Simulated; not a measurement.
**Geometry relaxation of BN**

The run: geometry relaxation of BN (F-43m, 2 atoms in the cell). Method and program: DFT r2SCAN, scalar-relativistic, plane waves, PAW, no spin polarisation.

The structure derives from an entry of the Crystallography Open Database.

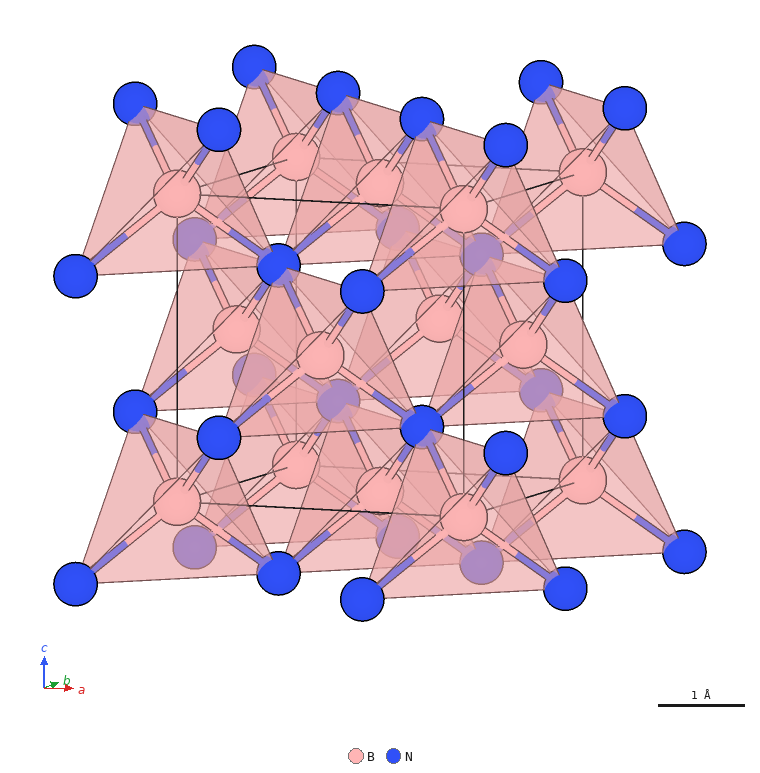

Figure 1. The structure as given in the input (polyhedral view of the cell 4 times as large as that of the calculation, set on its symmetry axes, seen slightly off an axis; polyhedra are completed across the faces of the cell).

Input:
```yaml
crystal:
  lattice:
    - [0.0, 1.8075, 1.8075]
    - [1.8075, 0.0, 1.8075]
    - [1.8075, 1.8075, 0.0]
  atoms:
    - { symbol: B, position: [0.0, 0.0, 0.0] }
    - { symbol: "N", position: [0.25, 0.25, 0.25] }
basis:
  ecutwfc: 500
kpoints:
  mp_grid: { grid: [12, 12, 12] }
hamiltonian:
  xc: r2scan
scf:
  occupations: { method: gaussian, width: 0.02 }
output:
  forces: true
  stress: true
  eigenvalues: true
  write_density: true
  write_potential: true
  elf: true
  volumetric_format: npy
relax:
  adjacent_minimum: "off"
  f_tol: 0.005
  max_steps: 80
  cell: { stress_tol: 0.05 }
```

Run on 1 thread of Intel Xeon @ 2.50GHz (Skylake/Cascade Lake), 189 GiB of memory available, shared host.

Launch command:
```bash
dft run input.yaml --threads 1 --pin off --max-ram 2560MiB --backend cpu --events-out ev --progress --plain --runs-dir out
```

Output:
```
Engine: dft, x86_64-unknown-linux-gnu
Pseudopotentials: kind: paw
Pseudopotential: B, paw, valence charge 3, recommended cutoff 500 eV (meta_gga), B.paw
Pseudopotential: N, paw, valence charge 5, recommended cutoff 500 eV (meta_gga), N.paw
Functional definition: r2SCAN
  parameter k0 = 0.174
  parameter k1 = 0.065
  parameter a1 = 4.9479
  exchange = r2scan_x(k0 = k0, k1 = k1, a1 = a1)
  correlation = r2scan_c
Crystal: 2 atoms, lattice volume = 11.810 Å³
Basis set: ecut = 500 eV, 307 PW (Γ), exchange–correlation on 80×80×80 points (64 copies of the dense FFT grid, shifted against one another)
Bands: 8, of which v1, the nominal top of the filled ones, is band 4 counted from 1 (3 counted from 0)
Symmetry: 24 space group operations
Space group: F-43m (ITA 216), of the structure as read, at distance tolerance 2.3e-5 Å
k-points: 72 of 1728 (time reversal used)
Non-local potential: B, projectors of the file, l = 0: 2, l = 1: 2, l = 2: 1
Non-local potential: N, projectors of the file, l = 0: 2, l = 1: 2, l = 2: 1
PAW form: soft (Blöchl's): semilocal exchange-correlation on the pseudo side does not see the compensation charge
PAW frozen core: B, regenerated for the run's functional (the file was generated under x = pbe(κ = 0.804, μ = 0.2195149727645171), c = pbe(β = 0.06672455060314922))
PAW frozen core: N, regenerated for the run's functional (the file was generated under x = pbe(κ = 0.804, μ = 0.2195149727645171), c = pbe(β = 0.06672455060314922))
PAW one-centre angular grid: B, 302 points (default); XC on 160 Gauss nodes
PAW one-centre angular grid: N, 302 points (default); XC on 160 Gauss nodes
Initial density: superposition of atomic densities (neutral atoms: chi_scale 0, normalization atom), corrected by the library's trained network
Initial wavefunctions: pseudopotential atomic-orbital guess
Functional: x = r2scan, c = r2scan; τ floored in thin density (d = 2e-4 eV/Å³)
SCF iter   1: F=—  HF=-543.914581 eV  |F-HF|=—  |Δ(HF+E_count)|=         —  Δρ=1.17e-2  dr2=1.24e-2  dr2_τ=3.25e-1  ethr=1.77e-3  ⟨swp⟩=4.8  Hψ=3924  notcnv=0
preconditioner: auto → none  [insulator: Δε(μ)=4.942 eV  Ē_g=21.315 eV  σ=0.020 eV  W_gap=1.00  n_scr=0 (ndim 8)  ℏωp=30.6 eV  f_vac=0.000  D(μ)=0.00/eV (n_scr^D=0)  ε∞_Penn≈3.1]
SCF iter   2: F=—  HF=-544.006075 eV  |F-HF|=—  |Δ(HF+E_count)|=   9.15e-2  Δρ=6.52e-3  dr2=1.84e-3  dr2_τ=2.34e-4  ethr=1.55e-4  ⟨swp⟩=2.0  Hψ=1730  notcnv=0
SCF iter   3: F=—  HF=-544.006326 eV  |F-HF|=—  |Δ(HF+E_count)|=   2.51e-4  Δρ=1.64e-3  dr2=1.17e-4  dr2_τ=2.94e-5  ethr=2.30e-5  ⟨swp⟩=2.9  Hψ=1018  notcnv=0
SCF iter   4: F=—  HF=-544.006341 eV  |F-HF|=—  |Δ(HF+E_count)|=   1.52e-5  Δρ=1.65e-4  dr2=1.72e-6  dr2_τ=1.82e-7  ethr=1.46e-6  ⟨swp⟩=2.0  Hψ=863  notcnv=0
SCF iter   5: F=—  HF=-544.006343 eV  |F-HF|=—  |Δ(HF+E_count)|=   1.41e-6  Δρ=6.38e-5  dr2=3.91e-7  dr2_τ=1.77e-8  ethr=2.15e-8  ⟨swp⟩=2.6  Hψ=863  notcnv=0
SCF iter   6: F=-544.006343 eV  HF=-544.006343 eV  |F-HF|=2.85e-9  |Δ(HF+E_count)|=   8.40e-9  Δρ=1.12e-5  dr2=1.07e-8  dr2_τ=2.53e-10  ethr=1.25e-9  ⟨swp⟩=8.9  Hψ=3968  notcnv=0
SCF 1 converged in 6 iterations: F = -544.006343 eV  dr2 = 1.07e-8
  greatest PAW one-centre occupation: 0.796 electrons in one spin orbital (limit 2), on the N atom at site 1 (counted from 0), in its partial waves of l = 0
relax step   1: F+E_penalty+E_count = -544.00634276 eV  Δ(F+E_penalty+E_count) = +0.000e0 eV  max|allowed force component| = 3.932e-16 eV/Å  Δτ_max = 0.0000 Å  P = -1.700 GPa  Ω = 11.810 Å³  (6 SCF iters, dr2 threshold 1.00e-7 eV, accepted)
Crystal: 2 atoms, lattice volume = 11.780 Å³
Initial density: handed on by an earlier stage of this run
Initial wavefunctions: those handed on with the density
iter 1 solved again at ethr=4.72e-7 eV; its pass at ethr=3.10e-3 eV (dr2=3.77e-5 eV) is discarded
SCF iter   1: F=—  HF=-544.006557 eV  |F-HF|=—  |Δ(HF+E_count)|=         —  Δρ=5.93e-4  dr2=3.62e-5  dr2_τ=4.21e-5  ethr=4.72e-7  ⟨swp⟩=1.0  Hψ=4231  notcnv=0
preconditioner: auto → none  [insulator: Δε(μ)=5.003 eV  Ē_g=21.322 eV  σ=0.020 eV  W_gap=1.00  n_scr=0 (ndim 8)  ℏωp=30.6 eV  f_vac=0.000  D(μ)=0.00/eV (n_scr^D=0)  ε∞_Penn≈3.1]
SCF iter   2: F=—  HF=-544.006583 eV  |F-HF|=—  |Δ(HF+E_count)|=   2.53e-5  Δρ=2.21e-4  dr2=4.42e-6  dr2_τ=7.54e-7  ethr=4.53e-7  ⟨swp⟩=2.6  Hψ=853  notcnv=0
SCF iter   3: F=—  HF=-544.006583 eV  |F-HF|=—  |Δ(HF+E_count)|=   1.62e-7  Δρ=6.21e-5  dr2=3.93e-7  dr2_τ=8.33e-8  ethr=5.52e-8  ⟨swp⟩=1.0  Hψ=578  notcnv=0
SCF iter   4: F=-544.006583 eV  HF=-544.006583 eV  |F-HF|=2.29e-9  |Δ(HF+E_count)|=   2.22e-8  Δρ=1.40e-5  dr2=9.13e-9  dr2_τ=1.51e-9  ethr=2.50e-9  ⟨swp⟩=9.0  Hψ=4019  notcnv=0
SCF 2 converged in 4 iterations: F = -544.006583 eV  dr2 = 9.13e-9
relax step   2: F+E_penalty+E_count = -544.00658260 eV  Δ(F+E_penalty+E_count) = -2.398e-4 eV  max|allowed force component| = 2.226e-17 eV/Å  Δτ_max = 0.0000 Å  P = -0.707 GPa  Ω = 11.780 Å³  energy of the carried Pulay correction = +1.301e-5 eV  (4 SCF iters, dr2 threshold 2.00e-7 eV, accepted)
Crystal: 2 atoms, lattice volume = 11.759 Å³
iter 1 solved again at ethr=2.28e-7 eV; its pass at ethr=3.10e-3 eV (dr2=1.83e-5 eV) is discarded
SCF iter   1: F=—  HF=-544.006626 eV  |F-HF|=—  |Δ(HF+E_count)|=         —  Δρ=4.11e-4  dr2=1.75e-5  dr2_τ=2.12e-5  ethr=2.28e-7  ⟨swp⟩=1.0  Hψ=4233  notcnv=0
preconditioner: auto → none  [insulator: Δε(μ)=5.005 eV  Ē_g=21.349 eV  σ=0.020 eV  W_gap=1.00  n_scr=0 (ndim 8)  ℏωp=30.6 eV  f_vac=0.000  D(μ)=0.00/eV (n_scr^D=0)  ε∞_Penn≈3.1]
SCF iter   2: F=—  HF=-544.006639 eV  |F-HF|=—  |Δ(HF+E_count)|=   1.31e-5  Δρ=1.57e-4  dr2=2.23e-6  dr2_τ=3.54e-7  ethr=2.19e-7  ⟨swp⟩=2.5  Hψ=851  notcnv=0
SCF iter   3: F=-544.006639 eV  HF=-544.006639 eV  |F-HF|=4.57e-8  |Δ(HF+E_count)|=   6.08e-8  Δρ=4.30e-5  dr2=1.89e-7  dr2_τ=4.19e-8  ethr=2.50e-9  ⟨swp⟩=6.7  Hψ=3164  notcnv=0
SCF 3 converged in 3 iterations: F = -544.006639 eV  dr2 = 1.89e-7
  greatest PAW one-centre occupation: 0.797 electrons in one spin orbital (limit 2), on the N atom at site 1 (counted from 0), in its partial waves of l = 0
relax step   3: F+E_penalty+E_count = -544.00663909 eV  Δ(F+E_penalty+E_count) = -5.649e-5 eV  max|allowed force component| = 1.758e-16 eV/Å  Δτ_max = 0.0000 Å  P = +0.000 GPa  Ω = 11.759 Å³  energy of the carried Pulay correction = +2.226e-5 eV  (3 SCF iters, dr2 threshold 2.00e-7 eV, accepted)
Initial wavefunctions: pseudopotential atomic-orbital guess (no wavefunctions were taken with the density)
iter 1 solved again at ethr=7.32e-9 eV; its pass at ethr=3.10e-3 eV (dr2=5.86e-7 eV) is discarded
SCF iter   1: F=—  HF=-544.006617 eV  |F-HF|=—  |Δ(HF+E_count)|=         —  Δρ=4.35e-5  dr2=1.88e-7  dr2_τ=5.14e-8  ethr=7.32e-9  ⟨swp⟩=3.0  Hψ=5714  notcnv=0
preconditioner: auto → none  [insulator: Δε(μ)=5.003 eV  Ē_g=21.348 eV  σ=0.020 eV  W_gap=1.00  n_scr=0 (ndim 8)  ℏωp=30.6 eV  f_vac=0.000  D(μ)=0.00/eV (n_scr^D=0)  ε∞_Penn≈3.1]
SCF iter   2: F=—  HF=-544.006617 eV  |F-HF|=—  |Δ(HF+E_count)|=   8.28e-9  Δρ=2.12e-5  dr2=2.74e-8  dr2_τ=7.60e-9  ethr=2.36e-9  ⟨swp⟩=2.1  Hψ=864  notcnv=0
SCF iter   3: F=—  HF=-544.006617 eV  |F-HF|=—  |Δ(HF+E_count)|=   7.31e-9  Δρ=7.01e-6  dr2=4.10e-9  dr2_τ=7.04e-10  ethr=3.43e-10  ⟨swp⟩=1.6  Hψ=682  notcnv=0
SCF iter   4: F=—  HF=-544.006617 eV  |F-HF|=—  |Δ(HF+E_count)|=  9.31e-10  Δρ=1.11e-6  dr2=4.53e-11  dr2_τ=9.31e-12  ethr=5.13e-11  ⟨swp⟩=2.3  Hψ=861  notcnv=0
SCF iter   5: F=-544.006617 eV  HF=-544.006617 eV  |F-HF|=1.14e-13  |Δ(HF+E_count)|=  3.17e-11  Δρ=2.43e-8  dr2=1.79e-14  dr2_τ=1.24e-14  ethr=1.00e-12  ⟨swp⟩=5.0  Hψ=2008  notcnv=0
SCF 4 converged in 5 iterations: F = -544.006617 eV  dr2 = 1.79e-14
relax step   4: F+E_penalty+E_count = -544.00661651 eV  Δ(F+E_penalty+E_count) = +2.258e-5 eV  max|allowed force component| = 2.082e-16 eV/Å  Δτ_max = 0.0000 Å  P = +0.003 GPa  Ω = 11.759 Å³  stress off target by 2.59e-3 GPa  SCF on the basis re-selected at this cell (its energy is not comparable with the rows above)  (5 SCF iters)
```

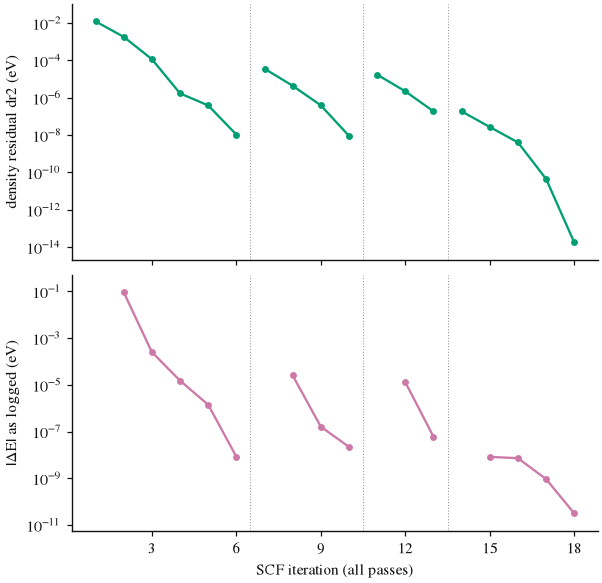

Figure 2. Convergence of the self-consistent field: density residual dr2 and size of the energy change against the SCF iteration. The dotted lines part the SCF passes of the relaxation: geometry steps, rejected trials and re-solves on a re-selected basis. The passes take 6, 4, 3 and 5 iterations.

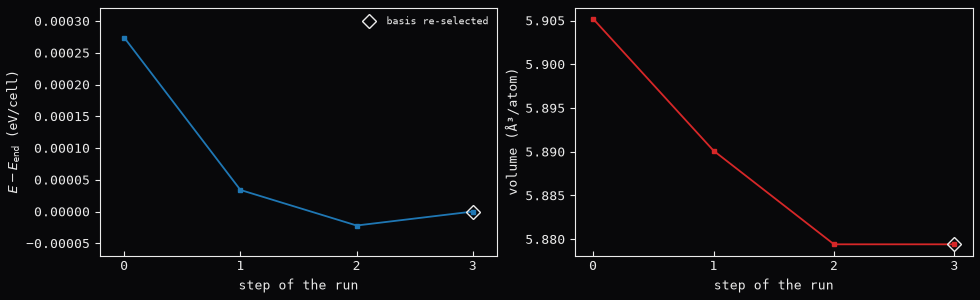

Figure 3. Progress of the relaxation, step by step (the first geometry is step 0 here and step 1 in the log). The energy falls by 0.3 meV per cell of the calculation in 2 geometry steps. All forces vanish by symmetry, so only the cell relaxes. The pressure goes from −1.70 to 0.00 GPa. No atom moves by more than 0.005 Å relative to the cell. Cell: a = b = c 3.615 → 3.610 Å (−0.1 %). Volume −0.4 %. The space group stays F-43m (No. 216). A last SCF at the same geometry on a re-selected plane-wave basis shifts the energy by +0.0 meV per cell of the calculation.

```
basis re-selected at this cell: Δ(F+E_penalty+E_count) = +2.258e-5 eV, ΔP = +0.002 GPa vs the last step (what re-selecting the basis moved, of the pressure what is left beyond the Pulay correction that the steps carried, after the strain that the cell walked since its last selection, with what the two solves' SCF thresholds leave and, on support functions, any second-order correction that the steps lacked; it is no measure of the basis error at this ecutwfc). This SCF's stress stands 2.59e-3 GPa from its target on what of the cell is left free (relax.cell.stress_tol is 5.00e-2 GPa) and its largest allowed force component is 2.08e-16 eV/Å (relax.f_tol is 5.00e-3 eV/Å): within both
SCF converged after 5 iterations
Free energy (F): -544.006617 eV
Harris-Foulkes:  -544.006617 eV  (|F-HF|=1.14e-13)
Internal energy: -544.006617 eV  (E = F + TS)
E sigma→0 (E₀):  -544.006617 eV
Fermi energy:    13.580893 eV
--- Per-component energies (eV) ---
  E_band       = 22.323674
  E_kinetic    = 186.165516
  E_local      = -174.777833  (includes V_loc(G=0)·N_el)
  E_nonlocal   = 55.886388
  E_hartree    = 49.522752
  E_xc         = -92.366012
  E_vxc        = -127.840025  (∫ρ·V_xc dr)
  E_paw        = -209.481603  (= ΣΔE_a)
  E_vpaw       = -23.156398  (= ΣTr[D̂ρ^β])
  E_aug_tail   = 0.000018  (compensation charges beyond the density's cutoff)
  E_vtau       = 7.000504  (kinetic-family band-sum trace: ∫τ·v_τ [+ j·A + Jᵃ·Aᵃ] dr)
  E_ewald      = -358.907835
  E_core_change = -0.048007  (= ΣΔE_core)
  E_smearing   = -0.000000  (= −TS)
  E_closure    = 0.000000  (closes the sum)
  Σ components = -544.006617   (vs F -544.006617, Δ=0.00e0)
--- Forces (eV/Å), atoms counted from 1 ---
  atom   1  B      0.00000000    -0.00000000    -0.00000000
  atom   2  N     -0.00000000    -0.00000000     0.00000000
  max |Σ_I F_I| component: 3.78e-16 eV/Å
--- Stress (GPa, compression-positive) ---
        0.002587      -0.000000      -0.000000
       -0.000000       0.002587      -0.000000
       -0.000000       0.000000       0.002587
  P = ⅓ Tr σ = 0.0026 GPa (0.026 kbar)
--- Band table (eV; the first three rows and the last of 72) ---
  k-point 0: bands = ["-10.2595", "11.0795", "11.0795", "11.0795", "20.6663", "20.6663", "20.6663", "22.1738"]
  k-point 1: bands = ["-10.0840", "10.1254", "10.8930", "10.8930", "20.8812", "20.9544", "20.9544", "22.7734"]
  k-point 2: bands = ["-9.5646", "7.9268", "10.4374", "10.4374", "21.1833", "21.6242", "21.6242", "24.2110"]
  k-point 71: bands = ["-4.2281", "3.0920", "3.8450", "4.3772", "21.4466", "25.3921", "26.5883", "26.7137"]
--- Relaxed structure (3 steps of the walk, 3 accepted, 1 SCFs on fresh bases) ---
  F+E_penalty+E_count = -544.00661651 eV   max|allowed force component| = 2.082e-16 eV/Å   (the final SCF, on the basis selected at the relaxed cell)
  cell:  # Å, volume = 11.7588 Å³
    - [1.686249682136384e-33, 1.804865181349575, 1.804865181349575]
    - [1.804865181349575, -8.359594741469329e-34, 1.804865181349575]
    - [1.804865181349575, 1.804865181349575, 1.5031347497041992e-33]
  atoms:
    - { symbol: B, position: [3.995705278811696e-35, -1.0211246823629883e-34, 6.659508798019483e-35] }
    - { symbol: N, position: [0.24999999999999997, 0.24999999999999997, 0.24999999999999997] }
```

Trajectory as extended XYZ (Å, eV, eV/Å), 4 frames, from step=1 to step=4:
```
2
Lattice="0.0000 1.8075 1.8075 1.8075 0.0000 1.8075 1.8075 1.8075 0.0000" Properties=species:S:1:pos:R:3:forces:R:3 step=1 energy=-544.00634 pressure_GPa=-1.70
B     0.0000    0.0000    0.0000    0.0000   0.0000   0.0000
N     0.9038    0.9038    0.9038    0.0000   0.0000   0.0000
2
Lattice="0.0000 1.8060 1.8060 1.8060 0.0000 1.8060 1.8060 1.8060 0.0000" Properties=species:S:1:pos:R:3:forces:R:3 step=2 energy=-544.00658 pressure_GPa=-0.71
B     0.0000    0.0000    0.0000    0.0000   0.0000   0.0000
N     0.9030    0.9030    0.9030    0.0000   0.0000   0.0000
2
Lattice="0.0000 1.8049 1.8049 1.8049 0.0000 1.8049 1.8049 1.8049 0.0000" Properties=species:S:1:pos:R:3:forces:R:3 step=3 energy=-544.00664 pressure_GPa=0.00
B     0.0000    0.0000    0.0000    0.0000   0.0000   0.0000
N     0.9024    0.9024    0.9024    0.0000   0.0000   0.0000
2
Lattice="0.0000 1.8049 1.8049 1.8049 0.0000 1.8049 1.8049 1.8049 0.0000" Properties=species:S:1:pos:R:3:forces:R:3 step=4 energy=-544.00662 pressure_GPa=0.00
B     0.0000    0.0000    0.0000    0.0000   0.0000   0.0000
N     0.9024    0.9024    0.9024    0.0000   0.0000   0.0000
```

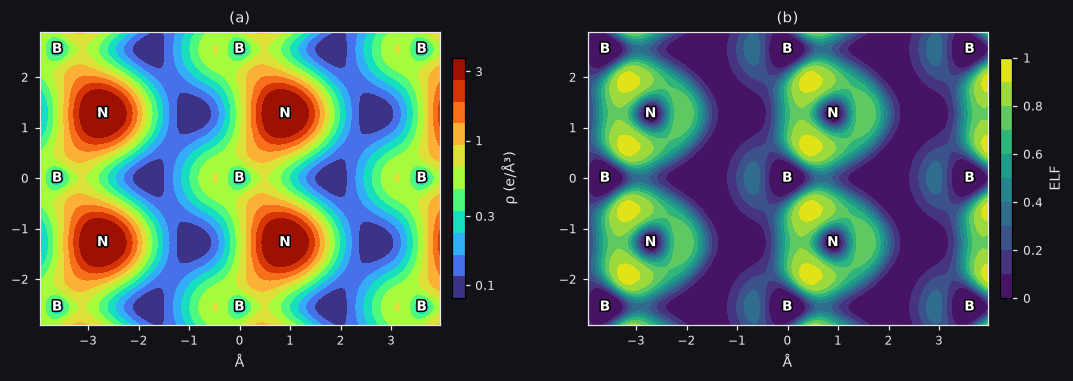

Figure 4. (a) valence charge density (pseudo); (b) electron localisation function on the (101) plane of the conventional cell. The plane passes through B and N nuclei. Away from the nuclei the density in this plane falls to 0.08 e/Å³ at its lowest. The plotted fields are those of the smooth pseudo-waves, so they aren't physical inside the PAW spheres.

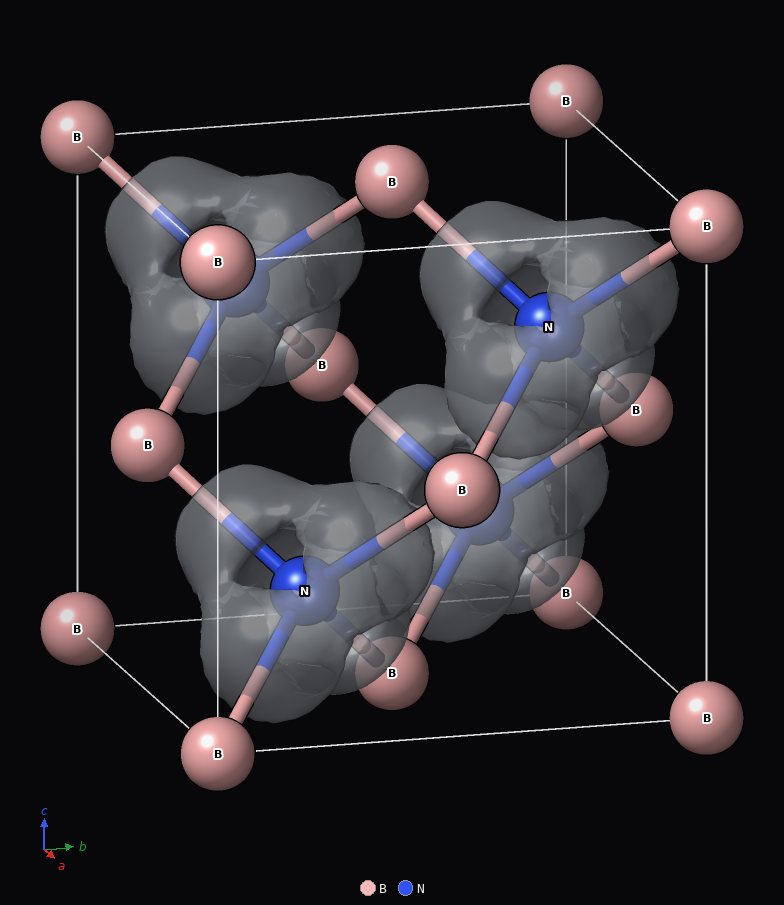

Figure 5. Isosurface of the ELF at 0.75 (grey), seen slightly off an axis. Only the valence region is drawn (cores and ρ < 0.01 e/Å³ removed). Sticks mark near contacts. The outline is the cell set on symmetry axes. Along the contacts the grid gives the following. B–N (1.56 Å): the ELF peaks at about 0.95 between the atoms (a shared but strongly polarised pair).

Summary:

| quantity | value |
| --- | --- |
| outcome | converged |
| space group (tolerance 0.01 Å) | F-43m (216) |
| electrons treated | 8 |
| free energy | −544.0066 eV |
| Fermi energy | 13.581 eV |
| gap on the k-point mesh | 5.00 eV |
| pressure | 0.00 GPa |
| final volume | 11.76 Å³ |
| largest force (length of the vector) at the end | under 0.001 eV/Å |
| final cell | a = 2.552 Å, b = 2.552 Å, c = 2.552 Å, α = 60.00°, β = 60.00°, γ = 60.00° |
| wall time | 29 s (CPU time 17 s; the host was busy) |
| peak memory | 0.34 GiB |
